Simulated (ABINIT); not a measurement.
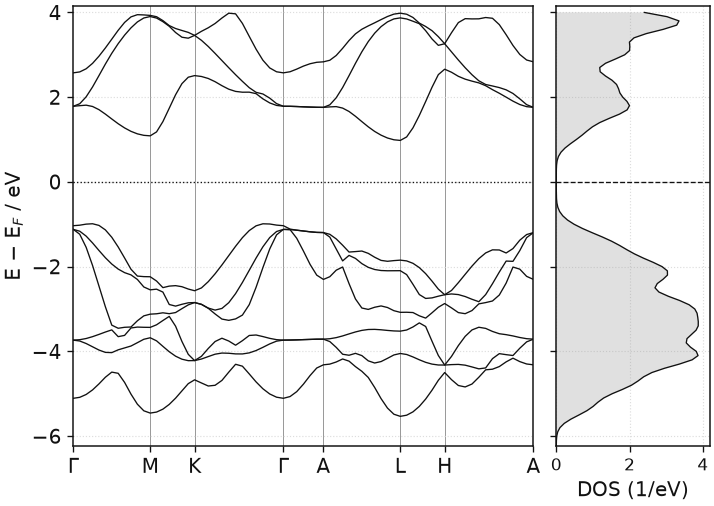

Band structure and density of states. Energies are counted from the Fermi level. The path runs straight from each named point to the next. The DOS curve is built from the levels of the k mesh with Gaussians 0.55 eV wide, which also blur the band edges; ripples of that width can come from the mesh.

> Which Bravais lattice do the labels of the path belong to?

A hexagonal (primitive) lattice: the path Γ–M–K–Γ–A–L–H–A runs through the special points of its Brillouin zone.

System: CdI2-type HfS₂, space group P-3m1, 3 atoms in the cell; a = 3.640 Å, c = 6.056 Å (hexagonal axes).

Level of theory: TB-mBJ, JTH PAW LDA v2.0, no spin polarisation, no spin-orbit coupling, 7×7×4 k mesh, 653 eV cutoff, Fermi-Dirac smearing of 0.05 eV; code ABINIT.

> Metal, semiconductor or insulator, and what is the gap?

The material is gapped. The gap along this path is 1.97 eV and indirect, from the valence-band top between Γ and M to the conduction-band bottom at L; the smallest direct gap is 2.73 eV, between Γ and M. At Γ the top valence band lies only 0.05 eV lower.

> How much do the top valence band and the lowest conduction band disperse along the path?

The top valence band spans 1.7 eV and the lowest conduction band 1.7 eV.

> What are the direct gaps at Γ, A and L?

The direct gaps are 2.82 eV at Γ, 2.96 eV at A and 2.83 eV at L.

The constant c of TB-mBJ comes from the pseudo density here, which moves gaps by up to 0.3 eV between sets of potentials. The PAW data sets were made with another functional. Spin-orbit coupling is left out, which matters for Hf. The cell is a database's computed one.

Cost: the TB-mBJ band structure behind this (3 atoms in its input) needed 9.1 min on one thread of Arm Neoverse V2. The command was `abinit run.abi > log 2>&1`. The host was shared with other jobs, which can slow a run.
